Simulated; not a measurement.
Geometry relaxation, with input and output: In8H3CN8Cl (part 3 of 3)

Continued. System: In8H3CN8Cl (slab, 21 atoms in the cell). Method: DFT PBE+D3(BJ), scalar-relativistic, plane waves, PAW, no spin polarisation; cutoff 420 eV, 3×4×1 k-mesh, Gaussian smearing of 0.1 eV. The structure derives from a Materials Project entry. The input holds or restrains some coordinates. It belongs to a series of runs on one base structure; here: 1 CH3Cl a cell, flat, over a hollow In-In-N site.

### Trajectory as extended XYZ, continued
```
21
Lattice="7.0903 0.0000 0.0000 0.0000 5.0136 0.0000 0.0000 0.0000 25.0338" Properties=species:S:1:pos:R:3:forces:R:3 step=5 energy=-49229.14378
In    1.7726    2.5068    8.0000   -0.0117   1.5532   0.8657
In    5.3177    2.5068    8.0000    0.0117   1.5555   0.8800
N     3.5451    3.7602    8.0000   -0.0020  -0.9366  -0.4701
N     0.0000    3.7602    8.0000    0.0011  -0.9559  -0.4893
In    3.5451    0.0000    9.7726    0.0213  -0.3423  -0.3396
In    0.0000    0.0000    9.7726   -0.0031  -0.3015  -0.3258
N     5.3177    1.2534    9.7726    0.0134  -0.2435  -0.0379
N     1.7726    1.2534    9.7726    0.0140  -0.2705  -0.0891
In    5.3466    2.5328   11.6021   -0.0745  -0.0491  -0.0075
In    1.7735    2.5357   11.5903    0.0566  -0.0153   0.0295
N     0.0140    3.7723   11.5887   -0.0182  -0.0040   0.0530
N     3.5593    3.7496   11.5940    0.0171   0.0132  -0.0045
In    0.0240    0.2015   13.2014    0.0625   0.0806  -0.0028
In    3.5558    0.2438   13.1305   -0.1086   0.0821  -0.0957
N     1.7887    1.3116   13.3908    0.0134  -0.0856  -0.0174
N     5.3351    1.2853   13.4007    0.0189  -0.0232  -0.0349
C     5.3870    3.5414   15.8726   -0.0360  -0.0155   0.0540
Cl    7.1309    3.3892   15.4590   -0.1337   0.0268   0.0166
H     5.0664    2.6044   16.3424    0.0871   0.1122  -0.0699
H     5.2631    4.4039   16.5351    0.0071  -0.0564  -0.0155
H     4.8412    3.6819   14.9316    0.0656  -0.1229   0.0991
21
Lattice="7.0903 0.0000 0.0000 0.0000 5.0136 0.0000 0.0000 0.0000 25.0338" Properties=species:S:1:pos:R:3:forces:R:3 step=9 energy=-49229.24494
In    1.7726    2.5068    8.0000   -0.0062   1.5486   0.8735
In    5.3177    2.5068    8.0000    0.0062   1.5612   0.8746
N     3.5451    3.7602    8.0000    0.0017  -0.9401  -0.4767
N     0.0000    3.7602    8.0000   -0.0008  -0.9541  -0.4840
In    3.5451    0.0000    9.7726   -0.0010  -0.3374  -0.3646
In    0.0000    0.0000    9.7726   -0.0001  -0.3340  -0.2693
N     5.3177    1.2534    9.7726    0.0006  -0.2668  -0.0656
N     1.7726    1.2534    9.7726   -0.0032  -0.2654  -0.0857
In    5.3276    2.5280   11.5966   -0.0165  -0.0125   0.0173
In    1.7604    2.5339   11.5958    0.0121  -0.0076   0.0030
N    -0.0033    3.7698   11.5977   -0.0071  -0.0106   0.0004
N     3.5459    3.7470   11.5870    0.0043  -0.0044   0.0092
In    0.0000    0.2016   13.2069    0.0010   0.0329   0.0281
In    3.5320    0.2315   13.1270    0.0015   0.0343  -0.0309
N     1.7693    1.2977   13.3841    0.0153  -0.0216   0.0091
N     5.3083    1.2830   13.3950   -0.0132   0.0172  -0.0034
C     5.3730    3.4199   15.9373   -0.0759  -0.0120   0.0316
Cl    7.1328    3.5704   15.5834   -0.0496   0.0053  -0.0040
H     5.2774    2.7634   16.8103    0.0233   0.0659  -0.0779
H     4.9868    4.4220   16.1595    0.0106  -0.0943  -0.0842
H     4.9145    2.9460   15.0533    0.0959  -0.0018   0.0984
21
Lattice="7.0903 0.0000 0.0000 0.0000 5.0136 0.0000 0.0000 0.0000 25.0338" Properties=species:S:1:pos:R:3:forces:R:3 step=14 energy=-49229.28586
In    1.7726    2.5068    8.0000   -0.0020   1.5472   0.8770
In    5.3177    2.5068    8.0000    0.0019   1.5608   0.8713
N     3.5451    3.7602    8.0000    0.0026  -0.9414  -0.4805
N     0.0000    3.7602    8.0000   -0.0016  -0.9512  -0.4787
In    3.5451    0.0000    9.7726   -0.0073  -0.3349  -0.3840
In    0.0000    0.0000    9.7726    0.0047  -0.3407  -0.2458
N     5.3177    1.2534    9.7726    0.0014  -0.2716  -0.0810
N     1.7726    1.2534    9.7726   -0.0047  -0.2629  -0.0832
In    5.3254    2.5296   11.5922    0.0044   0.0095  -0.0054
In    1.7613    2.5329   11.5980   -0.0053   0.0052  -0.0023
N    -0.0035    3.7682   11.6015   -0.0007   0.0002  -0.0057
N     3.5453    3.7479   11.5846    0.0013  -0.0033   0.0018
In    0.0045    0.2008   13.2103    0.0013   0.0046   0.0027
In    3.5319    0.2345   13.1193   -0.0038   0.0050   0.0041
N     1.7715    1.2983   13.3854    0.0047  -0.0070   0.0015
N     5.3109    1.2825   13.3808   -0.0021  -0.0144   0.0083
C     5.4175    3.2799   15.8680    0.0338   0.0725   0.0074
Cl    7.1241    3.8617   15.7232   -0.0553  -0.0155   0.0034
H     5.3271    2.8125   16.8521    0.0153  -0.0199  -0.0090
H     4.7709    4.1624   15.8035    0.0179  -0.0267  -0.0079
H     5.2538    2.5627   15.0421   -0.0065  -0.0154   0.0060
21
Lattice="7.0903 0.0000 0.0000 0.0000 5.0136 0.0000 0.0000 0.0000 25.0338" Properties=species:S:1:pos:R:3:forces:R:3 step=18 energy=-49229.28728
In    1.7726    2.5068    8.0000   -0.0029   1.5468   0.8776
In    5.3177    2.5068    8.0000    0.0027   1.5603   0.8711
N     3.5451    3.7602    8.0000    0.0026  -0.9418  -0.4796
N     0.0000    3.7602    8.0000   -0.0016  -0.9508  -0.4792
In    3.5451    0.0000    9.7726   -0.0072  -0.3368  -0.3724
In    0.0000    0.0000    9.7726    0.0058  -0.3396  -0.2519
N     5.3177    1.2534    9.7726    0.0018  -0.2739  -0.0824
N     1.7726    1.2534    9.7726   -0.0028  -0.2650  -0.0831
In    5.3255    2.5292   11.5922   -0.0002  -0.0026   0.0000
In    1.7635    2.5321   11.5986    0.0010  -0.0029   0.0012
N    -0.0023    3.7656   11.5996   -0.0003  -0.0005   0.0013
N     3.5465    3.7486   11.5862   -0.0003  -0.0002  -0.0001
In    0.0070    0.1973   13.2074    0.0016   0.0020  -0.0007
In    3.5346    0.2327   13.1251   -0.0001   0.0024  -0.0008
N     1.7730    1.2955   13.3850   -0.0001   0.0015  -0.0010
N     5.3146    1.2794   13.3802    0.0007   0.0017   0.0017
C     5.5188    3.1968   15.9168    0.0115  -0.0026   0.0053
Cl    7.1691    3.9122   15.7438   -0.0146  -0.0027   0.0005
H     5.5113    2.6614   16.8705   -0.0028   0.0118  -0.0132
H     4.8046    4.0267   15.9322    0.0095  -0.0128   0.0004
H     5.3642    2.5141   15.0592   -0.0043   0.0059   0.0053
```

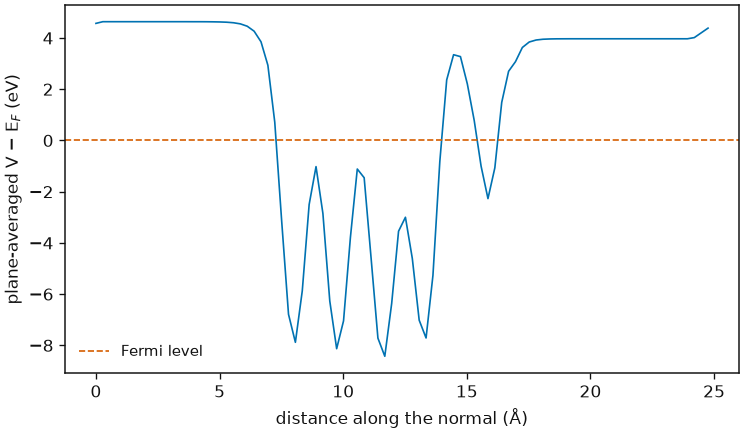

Figure 1. Plane average of the electrostatic potential energy of an electron across the cell, from the Fermi level. The vacuum level lies 3.97 eV above the Fermi level on the upper side and 4.64 eV on the lower.

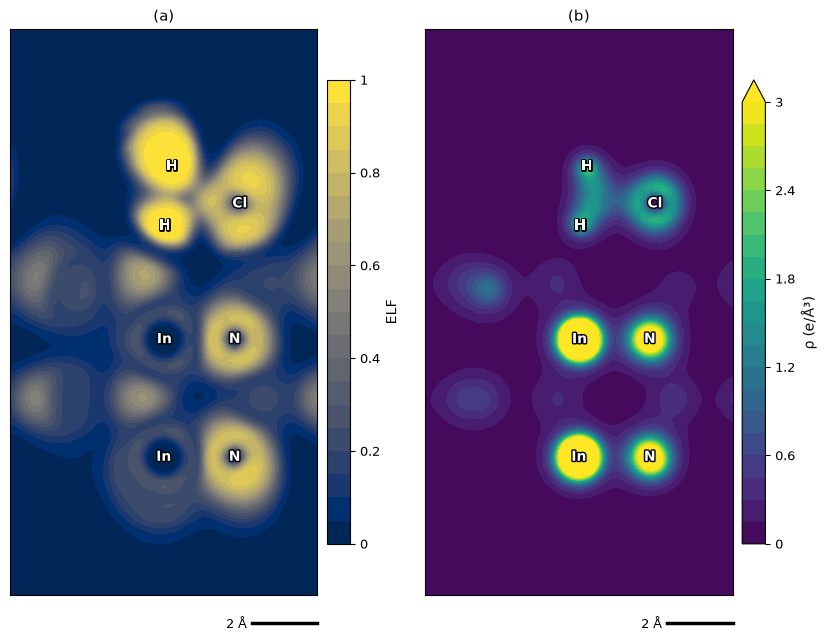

Figure 2. (a) electron localisation function; (b) valence charge density (pseudo) on the (11̄0) plane of the calculation cell, a cut from vacuum to vacuum. Atoms in the plane: In, N, Cl and H. In–N (2.17 Å): the density is about 0.57 e/Å³ at the midpoint; the ELF is about 0.25 at the midpoint. The density dies away to nearly zero in the vacuum. In a PAW calculation such maps are meaningful between the atoms, not at the nuclei.

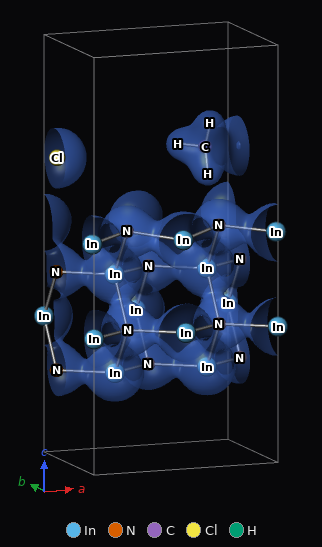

Figure 3. Isosurface of the valence pseudo-density at 0.4 e/Å³ (blue), seen slightly off an axis. Sticks mark near contacts. At this value the density is joined into sheets; it holds about 80 % of the electrons treated as valence (semicore included). It is pinched off along the In–Cl (2.85 Å) contacts. On the grid the lowest density along these lines, outside the cores, is 1.9 e/Å³ (C–H, 1.09 Å), 1.2 e/Å³ (C–Cl, 1.81 Å), 0.69 e/Å³ (In–N, 2.07 Å) and 0.2 e/Å³ (In–Cl, 2.85 Å).

This output came from the following input.

### The input
```yaml
crystal:
  lattice:
    - [7.0902748143, 0.0, 0.0]
    - [0.0, 5.0135814017, 0.0]
    - [0.0, 0.0, 25.0338061107]
  atoms:
    - { symbol: In, position: [0.25, 0.5, 0.3195678661] }
    - { symbol: In, position: [0.75, 0.5, 0.3195678661] }
    - { symbol: "N", position: [0.5, 0.75, 0.3195678661] }
    - { symbol: "N", position: [0.0, 0.75, 0.3195678661] }
    - { symbol: In, position: [0.5, 0.0, 0.3903748659] }
    - { symbol: In, position: [0.0, 0.0, 0.3903748659] }
    - { symbol: "N", position: [0.75, 0.25, 0.3903748659] }
    - { symbol: "N", position: [0.25, 0.25, 0.3903748659] }
    - { symbol: In, position: [0.75, 0.5046396957, 0.4633736605] }
    - { symbol: In, position: [0.25, 0.5046396957, 0.4633736605] }
    - { symbol: "N", position: [0.0, 0.749310421, 0.4632181893] }
    - { symbol: "N", position: [0.5, 0.749310421, 0.4632181893] }
    - { symbol: In, position: [0.0, 0.0453539895, 0.5257127771] }
    - { symbol: In, position: [0.5, 0.0453539895, 0.5257127771] }
    - { symbol: "N", position: [0.25, 0.2571655057, 0.535023665] }
    - { symbol: "N", position: [0.75, 0.2571655057, 0.535023665] }
    - { symbol: C, position: [0.7833748498, 0.7127330218, 0.6207317667] }
    - { symbol: Cl, position: [1.0069206025, 0.5520272897, 0.6207317667] }
    - { symbol: H, position: [0.6735705486, 0.5699862561, 0.6341216603] }
    - { symbol: H, position: [0.7870980642, 0.8858522423, 0.6483144682] }
    - { symbol: H, position: [0.75, 0.7826244949, 0.5797631663] }
basis:
  ecutwfc: 420
kpoints:
  mp_grid: { grid: [3, 4, 1] }
hamiltonian:
  xc: pbe
  dispersion: d3bj
scf:
  occupations: { method: gaussian, width: 0.1 }
output:
  forces: true
  eigenvalues: true
  write_density: true
  write_potential: true
  elf: true
  volumetric_format: npy
relax:
  adjacent_minimum: "off"
  f_tol: 0.04
  max_steps: 100
  constraints: [{ sites: [0, 1, 2, 3, 4, 5, 6, 7] }]
efield:
  axis: 3
  dipole_correction: true
  ramp_width: 0.04
```

Launched with:
```bash
dft run input.yaml --threads 4 --pin off --max-ram 10240MiB --backend cpu --events-out ev --progress --plain --runs-dir out
```

### Summary

```json
{"quantity": "outcome", "value": "converged under the restraints of the input"}
{"quantity": "electrons treated", "value": "158"}
{"quantity": "free energy", "value": "−49229.2873 eV"}
{"quantity": "vacuum level above the Fermi level, top face", "value": "3.97 eV"}
{"quantity": "vacuum level above the Fermi level, bottom face", "value": "4.64 eV"}
{"quantity": "Fermi energy", "value": "0.006 eV"}
{"quantity": "gap on the k-point mesh", "value": "0.42 eV"}
{"quantity": "final volume", "value": "889.89 Å³"}
{"quantity": "work function (upper face)", "value": "3.97 eV"}
{"quantity": "largest force (length of the vector) at the end, held atoms and coordinates included", "value": "1.787 eV/Å"}
{"quantity": "hardware", "value": "4 threads of Intel Xeon @ 2.50GHz (Skylake/Cascade Lake), 189 GiB of memory available, shared host"}
{"quantity": "wall time", "value": "17 min (CPU time 48 min)"}
{"quantity": "peak memory", "value": "2.2 GiB"}
```

### Notes

The program warns: the exchange-correlation potential is rough where the density is thin.
